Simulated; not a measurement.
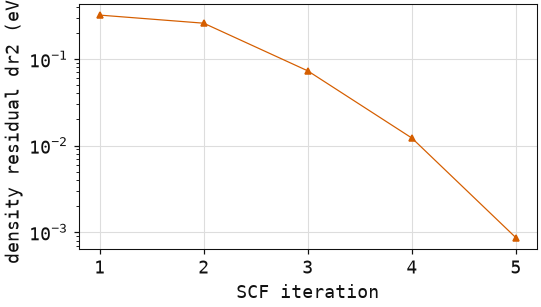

The plot shows the SCF iterations of a calculation: density residual dr2.

The run: CuI (P1, 4 atoms in the cell; equal xy, yz and zx shear strains of +3 %), by the program, DFT, PBE, all-electron LAPW, scalar-relativistic; cutoff 295.39 eV, 11×11×6 k-mesh, Fermi–Dirac smearing of 0.03 eV.

Did the calculation converge?

Answer. It did not finish: the time limit cut it off after 5 iterations. The residual is still falling at the last step (down to 9 × 10⁻⁴).

The run behind this (4 atoms in its input) was stopped at its time limit after 12 min of wall time on one thread of Arm Neoverse V1, with a peak memory of 2.7 GiB. The host was shared, and the program was a development build.
